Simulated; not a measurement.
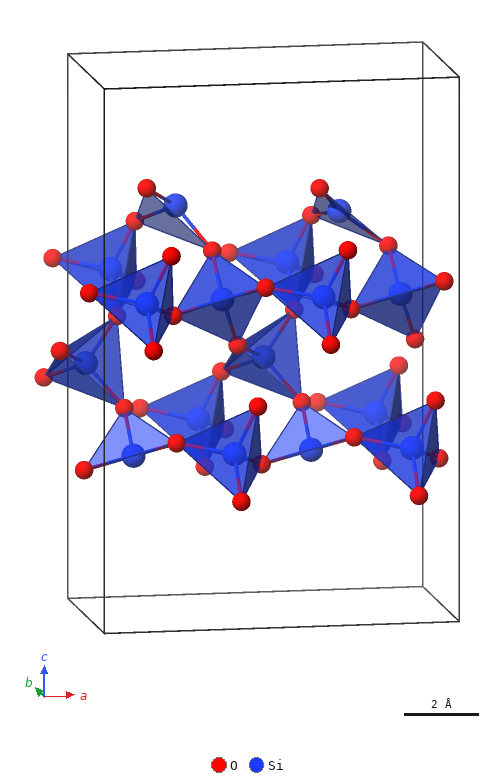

**Figure 1.** The structure as given in the input (polyhedral view of the cell of the calculation, with the vacuum cut short, seen slightly off an axis; polyhedra are completed across the faces of the cell). An atom can appear more than once, as a periodic image.

# SiO2: single-point calculation (part 1 of 2)

System: SiO2 (slab, 36 atoms in the cell).
Method: DFT PBE+D3(BJ), scalar-relativistic, plane waves, PAW, no spin polarisation.

The structure derives from an entry of the Crystallography Open Database. It belongs to a series of runs on one base structure; here: the slab at its places in the relaxed adsorbed structure. Figures and captions count atoms from 1; the log counts them from 0 in places.

## Output
```
Engine: dft, aarch64-unknown-linux-gnu
Pseudopotentials: kind: paw
Pseudopotential: O, paw, valence charge 6, recommended cutoff 420 eV (normal), O.paw
Pseudopotential: Si, paw, valence charge 4, recommended cutoff 420 eV (normal), Si.paw
Functional definition: PBE
  parameter kappa = 0.804
  parameter beta = 0.06672455060314922
  exchange = pbe_x(kappa = kappa, mu = beta*pi^2/3)
  correlation = pbe_c(beta = beta)
Crystal: 36 atoms, lattice volume = 1478.589 Å³
Basis set: ecut = 420 eV, 28839 PW (Γ), exchange–correlation on 144×80×384 points (8 copies of the dense FFT grid, shifted against one another)
Bands: 132, of which v1, the nominal top of the filled ones, is band 96 counted from 1 (95 counted from 0)
Symmetry: 1 space group operations
Space group: P1 (ITA 1), of the structure as read, at distance tolerance 1.1e-4 Å
k-points: 4 of 6 (time reversal used)
Non-local potential: O, projectors of the file, l = 0: 2, l = 1: 2, l = 2: 1
Non-local potential: Si, projectors of the file, l = 0: 2, l = 1: 2, l = 2: 2
PAW form: soft (Blöchl's): semilocal exchange-correlation on the pseudo side does not see the compensation charge
PAW one-centre angular grid: O, 110 points (default); XC on 64 Gauss nodes
PAW one-centre angular grid: Si, 110 points (default); XC on 64 Gauss nodes
Initial density: superposition of atomic densities (neutral atoms: chi_scale 0, normalization atom), corrected by the library's trained network
Initial wavefunctions: pseudopotential atomic-orbital guess
Functional: x = pbe(κ = 0.804, μ = 0.2195149727645171), c = pbe(β = 0.06672455060314922)
SCF iter   1: F=—  HF=-21274.454413 eV  |F-HF|=—  |Δ(HF+E_count)|=         —  Δρ=4.66e-3  dr2=2.92e-1  ethr=1.77e-3  p=0.124 e·Å  D=1.51e-2 V/Å  ΔV_dip=-0.42 eV  dr2_dipole=2.69e-2  V_vac-E_F(+/−)=6.36/6.78 eV  ⟨swp⟩=7.0  Hψ=2611  notcnv=0  defer=109
efield: sawtooth ramp at fractional position 0.9137 (placed from the atoms, in the widest stretch of the axis that holds none; the zero of the levels goes with the place), width 0.0400; the density the first Hamiltonian is built on has a dipole p = 0.124 e·Å; the dipole correction subtracts the counter field D = 1.51e-2 V/Å, which shifts the + side's vacuum level by -0.42 eV against the − side's; the planar-averaged density in the ramp window peaks in size at 7.4e-7 e/Å³
preconditioner: auto → Resta (q_TF=auto, 1.941 Å⁻¹)  ε∞=1.8  [insulator: Δε(μ)=0.466 eV  Ē_g=15.035 eV  σ=0.050 eV  W_gap=1.00  n_scr=188 (ndim 8)  ℏωp=13.4 eV  f_vac=0.652  D(μ)=0.00/eV (n_scr^D=0)  ε∞_Penn≈1.8  vacuum switching on, ρ_ref=1.6e-2 e/Å³]
SCF iter   2: F=—  HF=-21274.428689 eV  |F-HF|=—  |Δ(HF+E_count)|=   2.57e-2  Δρ=5.15e-3  dr2=3.69e-1  ethr=1.52e-4  p=-0.084 e·Å  D=-1.03e-2 V/Å  ΔV_dip=0.28 eV  dr2_dipole=9.49e-4  V_vac-E_F(+/−)=6.94/6.65 eV  ⟨swp⟩=3.0  Hψ=944  notcnv=0  defer=127
SCF iter   3: F=—  HF=-21274.447606 eV  |F-HF|=—  |Δ(HF+E_count)|=   1.89e-2  Δρ=5.01e-3  dr2=5.74e-1  ethr=1.52e-4  p=-0.109 e·Å  D=-1.33e-2 V/Å  ΔV_dip=0.37 eV  dr2_dipole=5.89e-5  V_vac-E_F(+/−)=7.08/6.71 eV  ⟨swp⟩=3.0  Hψ=941  notcnv=0  defer=122
SCF iter   4: F=—  HF=-21274.398969 eV  |F-HF|=—  |Δ(HF+E_count)|=   4.86e-2  Δρ=1.75e-3  dr2=6.05e-2  ethr=1.52e-4  p=-0.111 e·Å  D=-1.36e-2 V/Å  ΔV_dip=0.38 eV  dr2_dipole=3.64e-4  V_vac-E_F(+/−)=7.05/6.67 eV  ⟨swp⟩=2.0  Hψ=710  notcnv=0  defer=122
SCF iter   5: F=—  HF=-21274.392065 eV  |F-HF|=—  |Δ(HF+E_count)|=   6.90e-3  Δρ=6.16e-4  dr2=7.29e-3  ethr=3.15e-5  p=-0.146 e·Å  D=-1.78e-2 V/Å  ΔV_dip=0.49 eV  dr2_dipole=2.30e-5  V_vac-E_F(+/−)=7.15/6.65 eV  ⟨swp⟩=2.0  Hψ=920  notcnv=0  defer=122
SCF iter   6: F=—  HF=-21274.392956 eV  |F-HF|=—  |Δ(HF+E_count)|=   8.91e-4  Δρ=8.47e-4  dr2=1.76e-2  ethr=3.80e-6  p=-0.150 e·Å  D=-1.83e-2 V/Å  ΔV_dip=0.51 eV  dr2_dipole=2.53e-6  V_vac-E_F(+/−)=7.15/6.64 eV  ⟨swp⟩=2.0  Hψ=692  notcnv=0  defer=122  recentre
SCF iter   7: F=—  HF=-21274.392173 eV  |F-HF|=—  |Δ(HF+E_count)|=   7.83e-4  Δρ=3.47e-4  dr2=2.27e-3  ethr=3.80e-6  p=-0.149 e·Å  D=-1.82e-2 V/Å  ΔV_dip=0.51 eV  dr2_dipole=4.71e-6  V_vac-E_F(+/−)=7.15/6.65 eV  ⟨swp⟩=2.0  Hψ=695  notcnv=0  defer=122
SCF iter   8: F=—  HF=-21274.392235 eV  |F-HF|=—  |Δ(HF+E_count)|=   6.17e-5  Δρ=1.49e-4  dr2=4.21e-4  ethr=1.18e-6  p=-0.146 e·Å  D=-1.79e-2 V/Å  ΔV_dip=0.50 eV  dr2_dipole=2.56e-8  V_vac-E_F(+/−)=7.15/6.65 eV  ⟨swp⟩=2.0  Hψ=439  notcnv=0  defer=122
SCF iter   9: F=—  HF=-21274.392254 eV  |F-HF|=—  |Δ(HF+E_count)|=   1.90e-5  Δρ=6.20e-5  dr2=8.07e-5  ethr=2.19e-7  p=-0.147 e·Å  D=-1.80e-2 V/Å  ΔV_dip=0.50 eV  dr2_dipole=6.59e-7  V_vac-E_F(+/−)=7.15/6.65 eV  ⟨swp⟩=2.0  Hψ=437  notcnv=0  defer=122
SCF iter  10: F=—  HF=-21274.392790 eV  |F-HF|=—  |Δ(HF+E_count)|=   5.36e-4  Δρ=2.20e-5  dr2=6.14e-6  ethr=4.20e-8  p=-0.148 e·Å  D=-1.81e-2 V/Å  ΔV_dip=0.50 eV  dr2_dipole=1.24e-7  V_vac-E_F(+/−)=7.15/6.65 eV  ⟨swp⟩=2.0  Hψ=418  notcnv=0  defer=122
SCF iter  11: F=—  HF=-21274.392791 eV  |F-HF|=—  |Δ(HF+E_count)|=   1.37e-6  Δρ=8.75e-6  dr2=8.02e-7  ethr=3.20e-9  p=-0.148 e·Å  D=-1.81e-2 V/Å  ΔV_dip=0.50 eV  dr2_dipole=7.45e-10  V_vac-E_F(+/−)=7.15/6.65 eV  ⟨swp⟩=3.0  Hψ=705  notcnv=0  defer=122
SCF iter  12: F=—  HF=-21274.392792 eV  |F-HF|=—  |Δ(HF+E_count)|=   5.06e-7  Δρ=3.78e-6  dr2=1.66e-7  ethr=4.18e-10  p=-0.148 e·Å  D=-1.81e-2 V/Å  ΔV_dip=0.50 eV  dr2_dipole=1.61e-10  V_vac-E_F(+/−)=7.15/6.65 eV  ⟨swp⟩=2.5  Hψ=585  notcnv=0  defer=122
SCF iter  13: F=-21274.392792 eV  HF=-21274.392792 eV  |F-HF|=1.10e-8  |Δ(HF+E_count)|=   1.26e-7  Δρ=2.17e-6  dr2=5.03e-8  ethr=5.21e-11  p=-0.148 e·Å  D=-1.81e-2 V/Å  ΔV_dip=0.50 eV  dr2_dipole=2.26e-10  V_vac-E_F(+/−)=7.15/6.65 eV  ⟨swp⟩=21.8  Hψ=4025  notcnv=0
SCF 1 converged in 13 iterations: F = -21274.392792 eV  dr2 = 5.03e-8
  greatest PAW one-centre occupation: 0.878 electrons in one spin orbital (limit 2), on the O atom at site 34 (counted from 0), in its partial waves of l = 0
```

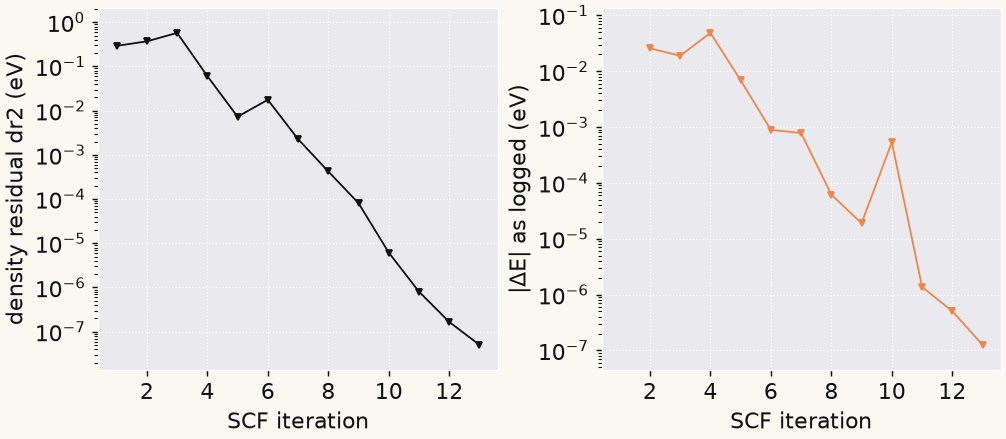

**Figure 2.** Convergence of the self-consistent field: density residual dr2 and size of the energy change against the SCF iteration. The residual comes down, with one marked jump up, by a factor of about 2.5, at step 6.

```
SCF converged after 13 iterations
Free energy (F): -21274.392792 eV
Harris-Foulkes:  -21274.392792 eV  (|F-HF|=1.10e-8)
Internal energy: -21274.392791 eV  (E = F + TS)
E sigma→0 (E₀):  -21274.392792 eV
Entropy (-TS):   -0.000001 eV (-0.000 meV/atom)
Fermi energy:    -3.353853 eV
Dipole field:    D = -0.018130 V/Å  (p = -0.148146 e·Å, saw-weighted, corrected)
Work function:   Φ+ = 7.1523 eV   Φ− = 6.6493 eV
Levels:          The Fermi level and band energies are counted from a zero that moves with the ramp; work functions are not
--- Per-component energies (eV) ---
  E_band       = -2261.989464
  E_kinetic    = 4782.060926
  E_local      = -151028.773733  (includes V_loc(G=0)·N_el)
  E_nonlocal   = 1441.865675
  E_hartree    = 73138.893950
  E_xc         = -2437.519222
  E_vxc        = -2826.312591  (∫ρ·V_xc dr)
  E_paw        = -9964.963757  (= ΣΔE_a)
  E_vpaw       = -907.857428  (= ΣTr[D̂ρ^β])
  E_aug_tail   = 0.061105  (compensation charges beyond the density's cutoff)
  E_efield     = 0.001343  (sawtooth field / dipole correction)
  E_vefield    = -0.818151  (∫n·V_field dr)
  E_ewald      = 62798.010879
  E_disp       = -4.029959  (pairwise vdW)
  E_smearing   = -0.000001  (= −TS)
  E_closure    = 0.000000  (closes the sum)
  Σ components = -21274.392792   (vs F -21274.392792, Δ=0.00e0)
--- Forces (eV/Å), atoms counted from 1 ---
  atom   1  O     -0.24520237     0.45708748     0.55621620
  atom   2  O     -0.24959814     0.45799479     0.55679313
  atom   3  O      1.48987191     1.55193766    -0.48684864
  atom   4  O      1.48040519     1.54534964    -0.49062716
  atom   5  Si    -1.00193355    -0.17071761     2.36531202
  atom   6  Si    -1.00816564    -0.17753176     2.31932360
  atom   7  Si     0.44233443    -3.64924057    -2.22575898
  atom   8  Si     0.46006713    -3.65585634    -2.23733084
  atom   9  O     -0.94952579     1.53754906    -0.41380323
  atom  10  O     -0.94780596     1.53900088    -0.43478381
  atom  11  O      0.54045791    -0.49069934    -0.95192122
  atom  12  O      0.54955132    -0.46090550    -0.88293698
  atom  13  O      0.40670049     0.22063050     1.18659180
  atom  14  O      0.35660888     0.23559232     1.17682632
  atom  15  Si    -0.81205961     0.52500570    -0.00166908
  atom  16  Si    -0.69777527     0.52853760     0.04120222
  atom  17  O      0.12325797     0.01941543     0.00423805
  atom  18  O      0.04325638    -0.02992346    -0.08572173
  atom  19  O      0.01565529     0.03162986     0.07667488
  atom  20  O      0.00104024    -0.00073996    -0.01527248
  atom  21  O     -0.10009968    -0.03641374     0.03768863
  atom  22  O      0.17271536     0.09386043    -0.09843716
  atom  23  Si    -0.18936196     0.00567688    -0.03519846
  atom  24  Si     0.29212360    -0.07114103     0.09784747
  atom  25  Si     0.05931896     0.06680786    -0.28651802
  atom  26  Si    -0.00752278     0.30971391     0.06615188
  atom  27  O     -0.06632878    -0.06687923    -0.08688081
  atom  28  O      0.06967003    -0.09678565     0.11846441
  atom  29  O      1.14261958     0.76211025    -0.25741135
  atom  30  O     -0.26083182     0.17915435     0.27455613
  atom  31  O     -0.09780326     0.00604484     0.15520677
  atom  32  O      0.84664133     0.69340223     0.18084991
  atom  33  Si     0.25186539    -0.16055819    -0.47801207
  atom  34  Si    -4.49930913    -3.82838313     0.10845896
  atom  35  O     -0.08485208     0.08873979     0.16156364
  atom  36  O      2.47386917     2.04043980    -0.01482891
  max |Σ_I F_I| component: 1.45e-4 eV/Å
--- Band table (eV) ---
  k-point 0: bands = ["-24.8042", "-24.5298", "-24.4296", "-24.1722", "-24.0476", "-23.8575", "-23.7532", "-23.4465", "-23.3909", "-23.3324", "-23.1846", "-23.1274", "-23.0759", "-23.0081", "-22.8626", "-22.8492", "-22.7674", "-22.7384", "-22.7080", "-22.6753", "-20.4026", "-19.4936", "-19.3561", "-19.3346", "-13.9018", "-13.7933", "-13.7168", "-13.3598", "-13.2818", "-12.8169", "-12.4820", "-12.3640", "-11.4865", "-11.2782", "-11.1007", "-10.9945", "-10.9067", "-10.8347", "-10.8299", "-10.7184", "-10.7072", "-10.6681", "-10.2640", "-10.1110", "-8.9231", "-8.7704", "-8.7169", "-8.5786", "-8.5166", "-8.4201", "-8.3926", "-8.3217", "-8.2708", "-8.1752", "-8.1574", "-8.0617", "-7.9683", "-7.8740", "-7.7801", "-7.6995", "-7.6541", "-7.5461", "-7.5010", "-7.4147", "-7.3974", "-7.2382", "-7.1976", "-7.1279", "-7.0754", "-6.9061", "-6.8632", "-6.7898", "-6.7411", "-6.7086", "-6.6298", "-6.5485", "-6.3666", "-6.3524", "-6.2535", "-6.1017", "-6.0581", "-5.9956", "-5.8764", "-5.8039", "-5.7590", "-5.6881", "-5.1005", "-5.0970", "-4.9265", "-4.3663", "-4.0413", "-3.9541", "-3.7583", "-3.5529", "-3.5344", "-3.5220", "-3.1990", "-2.9909", "-2.1922", "-0.0734", "1.2956", "1.9536", "2.3905", "2.5663", "2.6556", "2.8831", "3.1197", "3.2267", "3.2661", "3.4099", "3.4905", "3.6122", "3.7128", "3.7805", "3.8430", "3.9226", "3.9995", "4.1636", "4.2156", "4.3521", "4.3685", "4.4375", "4.5411", "4.6531", "4.7190", "4.7790", "4.8731", "5.0209", "5.0767", "5.1226", "5.2538", "5.2785"]
```

Run time: the PBE+D3(BJ) single point behind this (36 atoms in its input) needed 49 s of wall time on 4 threads of Arm Neoverse V1, with a peak memory of 3 GiB. Launch command: `dft run input.yaml --threads 4 --pin off --max-ram 10240MiB --backend cpu --events-out ev --progress --plain --runs-dir out`. The host was shared, so the time is rough. The program was a development build.
